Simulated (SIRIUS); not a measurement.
System: CaF2, space group Pmc2_1, 6 atoms in the cell.

```xyz
6
Lattice="3.5325 0.0000 0.0000 0.0000 4.1674 0.0000 0.0000 0.0000 5.9778" Properties=species:S:1:pos:R:3 pbc="T T T"
Ca    0.0000    3.5633    1.2070
Ca    0.0000    0.6041    4.1959
F     1.7663    3.7939    2.8698
F     0.0000    1.5287    2.0982
F     0.0000    2.6387    5.0871
F     1.7663    0.3735    5.8587
```

Method: LDA, all-electron FP-LAPW, no spin polarisation, no spin-orbit coupling, 8×7×5 k mesh (SIRIUS 7.12.0).

What does the calculation give for the electronic structure? The path is Γ–X–S–Y–Γ–Z–U–R–T–Z.

An insulator. The gap along this path is 5.94 eV and indirect, from the valence-band top at S to the conduction-band bottom at Γ; the smallest direct gap is 6.33 eV, at Γ. The top valence level at S is a single band, not degenerate (spin aside). The top valence band spans 0.6 eV and the lowest conduction band 2.0 eV. The direct gaps are 6.33 eV at Γ, 7.46 eV at Z and 8.26 eV at X.

LDA, GGA and most meta-GGA functionals understate gaps. The usual form of CaF2 is fluorite. In reduced coordinates of the cell that was run, X is (0.5, 0, 0), S is (0.5, 0.5, 0), Y is (0, 0.5, 0), Z is (0, 0, 0.5), U is (0.5, 0, 0.5), R is (0.5, 0.5, 0.5) and T is (0, 0.5, 0.5).

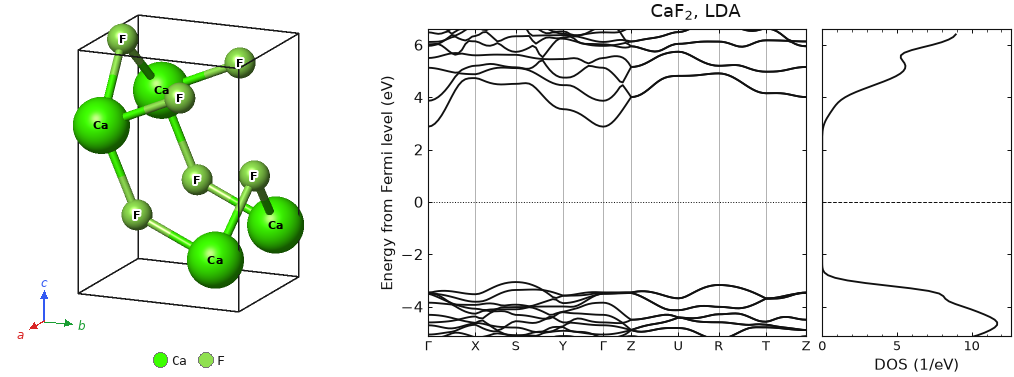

Band structure and density of states, beside the structure. Energies are counted from the Fermi level. The path runs straight from each named point to the next. The DOS curve is built from the levels of the k mesh with Gaussians 0.55 eV wide, which also blur the band edges; ripples of that width can come from the mesh.

Timing: the LDA band structure behind this (6 atoms in its input) took 26 min on one thread of Arm Neoverse V2. The host was shared, so the time is rough.
